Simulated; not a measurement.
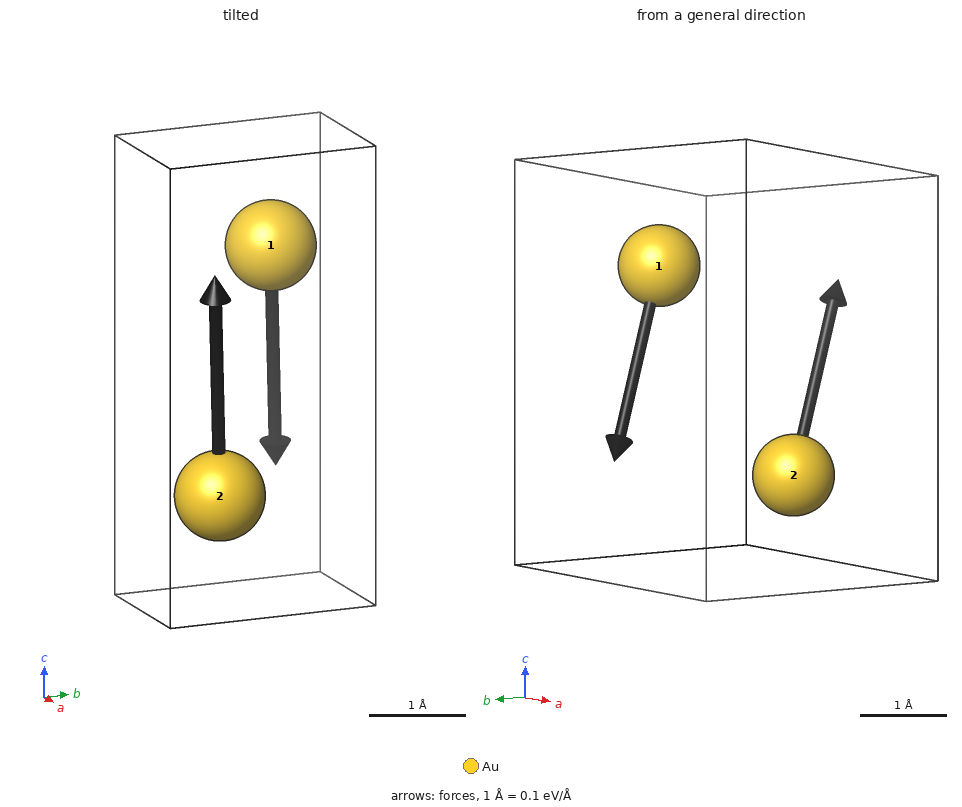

Drawn in the spheres-only manner and seen slightly off an axis and from a general direction. The wireframe shows the simulation cell. The arrows are the computed forces on the atoms.

System: Au. Method used: DFT r2SCAN, scalar-relativistic, plane waves, PAW. It ran with a cutoff energy of 500 eV, k-point mesh 12×12×8, Gaussian smearing of 0.15 eV, no spin polarisation.

> Would an optimiser stop at this geometry?

No. The atoms still feel forces of up to about 0.2 eV/Å, far above a usual threshold of 0.01 to 0.03 eV/Å.

> Name the atom under the greatest force.

Au1 and Au2, about 0.2 eV/Å.

Origin of the cell: a structure as deposited in the Crystallography Open Database. The cell was then strained or its atoms displaced on purpose. A calculation with the program used it as input.

Run time: the r2SCAN single point behind this (2 atoms in its input) took 2 min of wall time on one thread of Intel Xeon at 2.5 GHz (Skylake/Cascade Lake), with a peak memory of 0.76 GiB. The host was shared, so the time is rough. The program was a development build.
